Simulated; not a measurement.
A series of calculations on Ti2O3 and related structures

### Relaxation

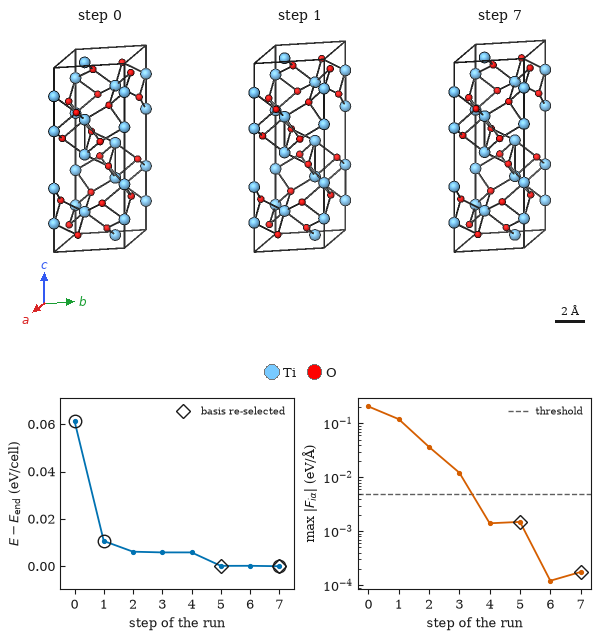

Frames of a relaxation of a crystal of Ti2O3 (set up in R-3c), marked on the history of the run. The picture is a ball-and-stick view of the conventional cell (3 times the calculation's cell), seen slightly off an axis. Lengths and directions refer to the drawn axes.

Theory: DFT PBE, scalar-relativistic, plane waves, PAW.

Input
```yaml
crystal:
  lattice:
    - [2.5745011249, 1.4863889175, 4.54733]
    - [-2.5745011249, 1.4863889175, 4.54733]
    - [0.0, -2.972777835, 4.54733]
  atoms:
    - { symbol: Ti, position: [0.845, 0.845, 0.845] }
    - { symbol: Ti, position: [0.655, 0.655, 0.655] }
    - { symbol: Ti, position: [0.155, 0.155, 0.155] }
    - { symbol: Ti, position: [0.345, 0.345, 0.345] }
    - { symbol: O, position: [0.067, 0.433, 0.75] }
    - { symbol: O, position: [0.75, 0.067, 0.433] }
    - { symbol: O, position: [0.433, 0.75, 0.067] }
    - { symbol: O, position: [0.933, 0.567, 0.25] }
    - { symbol: O, position: [0.25, 0.933, 0.567] }
    - { symbol: O, position: [0.567, 0.25, 0.933] }
basis:
  ecutwfc: 420
kpoints:
  mp_grid: { grid: [12, 12, 12] }
hamiltonian:
  xc: pbe
scf:
  occupations: { method: gaussian, width: 0.1 }
output:
  forces: true
  stress: true
  eigenvalues: true
relax:
  adjacent_minimum: "off"
  f_tol: 0.005
  max_steps: 80
  cell: { stress_tol: 0.05 }
```

Command:
```bash
dft run input.yaml --threads 4 --pin off --max-ram 10240MiB --backend cpu --events-out ev --progress --plain --runs-dir out
```

### What happens along the run?

After 5 accepted moves (7 points after the start) the energy has fallen by 61.3 meV per cell of the calculation. Largest force component: 0.21 eV/Å at the start, 0.00018 eV/Å at the end. The pressure goes from 1.08 to 0.00 GPa. The SCF was repeated twice at an unchanged geometry on a basis and grid sized afresh for the cell, which shifted the energy by 5.7 meV per cell of the calculation at most. The largest moves relative to the cell, 0.024 Å, are those of O5, O6, O7, O8, O9 and O10. O5 goes along −a. By element the largest moves are O 0.024 Å, Ti 0.004 Å. Cell: a = b 5.149 → 5.101 Å (−0.9 %), c 13.642 → 14.006 Å (+2.7 %). Volume +0.7 %. Some distances before and after: Ti1–Ti2 2.592 → 2.668 Å, Ti1–Ti3 2.990 → 2.964 Å, Ti1–O10 2.013 → 2.021 Å, Ti1–O5 2.084 → 2.078 Å. Among the angles between lasting bonds that change: Ti3–O10–Ti4 76.9° → 79.9°. The space group stays R-3c (No. 167). Cost: 4.3 min on 4 threads of Intel(R) Xeon(R) Processor @ 2.50GHz (Skylake/Cascade Lake) (shared host), peak memory 1.1 GiB. Energy changes below include the shifts from bases selected anew. From step 0 to 1: volume +0.6 %, energy −50.7 meV per cell of the calculation. From step 1 to 7: volume +0.2 %, energy −10.7 meV per cell of the calculation.

```
step  E − E(0), meV/atom  largest force component, eV/Å  pressure, GPa  volume, Å³/atom                      note
   0                0.00                         0.2052           1.08           10.441                          
   1               -5.07                         0.1195           0.11           10.498                          
   2               -5.52                         0.0365          -0.03           10.512                          
   3               -5.55                         0.0122           0.00           10.513                          
   4               -5.55                         0.0014           0.00           10.514                          
   5               -6.12                         0.0015           0.09           10.514  same geometry, new basis
   6               -6.12                         0.0001           0.00           10.519                          
   7               -6.13                         0.0002           0.00           10.519  same geometry, new basis
```

### Relaxation

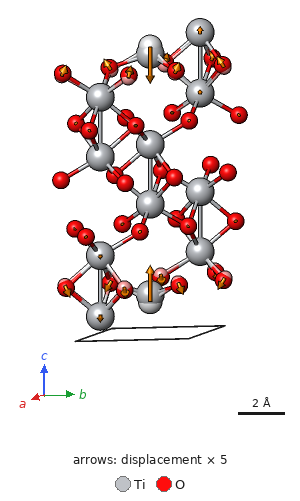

A relaxation of a slab of composition Ti₄O₅ (cut from the R-3c phase). The starting structure is drawn faded, the final one solid; orange arrows show the displacements, 5 times their true length.

A ball-and-stick model of the cell of the calculation, outlined in the plane, without the vacuum (origin shifted), seen slightly off an axis.

Case: (0 0 1) slab, atoms relaxed. The slab is the (0 0 1) face of Ti2O3.

All numbers below come from DFT PBE, scalar-relativistic, plane waves, PAW. Set-up: plane-wave cutoff 420 eV; k-point mesh 9 × 9 × 1; occupations gaussian; smearing width 0.1 eV; no spin polarisation; dipole correction; atoms relaxed in a fixed cell; force threshold 0.02 eV/Å; at most 60 steps.

> Which element moves most?

Titanium: up to 0.33 Å, against 0.13 Å for oxygen.

> What happened in the run?

After 6 geometry steps the energy has fallen by 0.559 eV per cell of the calculation. Largest force component: 1.3 eV/Å at the start, 0.0056 eV/Å at the end. The largest moves relative to the layer's centre, 0.33 Å, are those of Ti atoms. Largest moves by element: Ti 0.33 Å, O 0.13 Å. The lattice vectors keep their values. Among the contacts that change: O–Ti 2.021 → 1.908 Å, Ti–Ti 2.964 → 3.036 Å, O–Ti 2.078 → 2.028 Å, O–Ti 2.021 → 2.059 Å. Among the angles between lasting bonds that change: O–Ti–O 97.6° → 111.7°, Ti–O–Ti 132.9° → 124.3°, Ti–O–Ti 92.6° → 100.9°. The run took 9.2 min on 4 threads of Intel(R) Xeon(R) Processor @ 2.50GHz (Skylake/Cascade Lake) (shared host), peak memory 2.4 GiB.

### A change

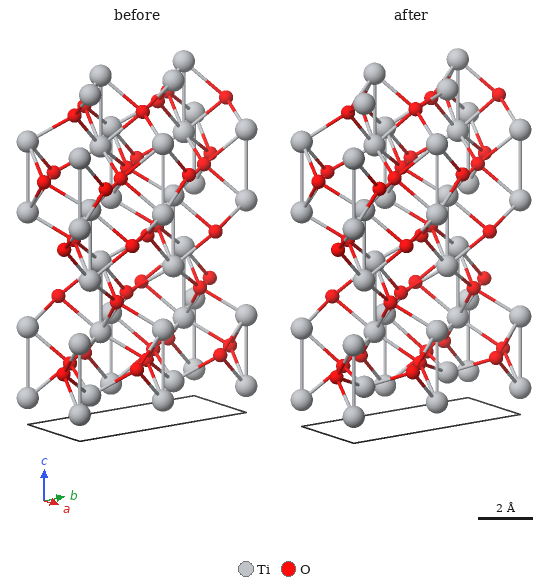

Left: a (0 0 1) slab of Ti$_{2}$O$_{3}$ as cut from the relaxed bulk. Right: the same structure after one change, at the same scale. Style: ball-and-stick. Shown: the 1 × 2 repeat of the cell, outlined in the plane, without the vacuum, slightly off an axis.

The calculation used an electronic-structure code, DFT PBE, scalar-relativistic, plane waves, PAW. Set-up: plane-wave cutoff 420 eV; occupations gaussian; smearing width 0.1 eV; no spin polarisation. The k-mesh is chosen for each cell (9×9×8, 9×9×1).

The atoms of the slab are relaxed at the bulk's in-plane cell.

What does the change do?

The slab isn't stoichiometric; relaxing it gains 0.197 J/m². The top spacing, between the Ti and Ti planes, goes from 0.33 to 0.74 Å (+121.2 %), the bottom one (Ti to Ti) from 0.33 to 0.74 Å (+121.2 %). The cell doesn't change. The largest moves relative to the layer's centre, 0.33 Å, are those of Ti atoms. Largest moves by element: Ti 0.33 Å, O 0.13 Å. Among the bonded contacts that change: O–Ti 2.021 → 1.908 to 2.059 Å, O–Ti 2.078 → 2.028 to 2.090 Å, Ti–Ti 2.668 → 2.652 to 2.697 Å.
